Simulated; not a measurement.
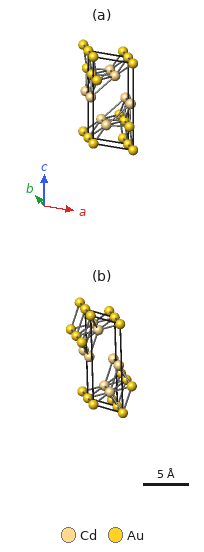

The structure of a crystal of CdAu (built on the database_10 type) before (top) and after (bottom) a relaxation, at one scale.

The picture is a ball-and-stick view of the cell of the calculation, repeated 1 × 2 × 1 with one cell outlined, seen slightly off an axis.

Case: structure reported for this formula (P2/m, No. 10).

Method: DFT PBE, scalar-relativistic, plane waves, PAW. (plane-wave cutoff 420 eV; k-point mesh 8 × 12 × 4; occupations gaussian; smearing width 0.1 eV; no spin polarisation; cell and atoms relaxed; force threshold 0.01 eV/Å; at most 80 steps)

> Summarise the run.

The largest moves relative to the cell, 1.44 Å, are those of Au atoms. Largest moves by element: Au 1.44 Å, Cd 1.20 Å. The volume changes by −18.6 %, with a 4.682 → 3.580 Å (−23.5 %), b 3.101 → 3.349 Å (+8.0 %), c 10.081 → 10.355 Å (+2.7 %), β 102.0° → 110.2°. Some distances before and after: Au–Au 6.521 → 3.239 Å, Au–Cd 5.402 → 2.938 Å, Cd–Cd 4.518 → 3.239 Å, Au–Cd 4.171 → 2.938 Å. Among the angles between lasting bonds that change: Au–Cd–Au 67.2° → 69.5°, Au–Cd–Au 112.8° → 110.5°. The space group (tolerance 0.01 Å) goes from P2/m (No. 10) to Pmmm (No. 47). After 22 accepted moves (27 points after the start) the energy has fallen by 94.9 meV per atom. The largest force component goes from 0.1 to 0.001 eV/Å. The pressure goes from −0.03 to 0.01 GPa. The line search rejected the trial steps at points 6, 18, 21 of the run, counted from 0. The SCF was repeated twice at an unchanged geometry on a basis and grid sized afresh for the cell, which shifted the energy by 0.5 meV per atom at most. The run took 10 min on 4 threads of Intel(R) Xeon(R) Platinum 8259CL CPU @ 2.50GHz (Skylake/Cascade Lake), with other jobs on the host, peak memory 1.2 GiB.
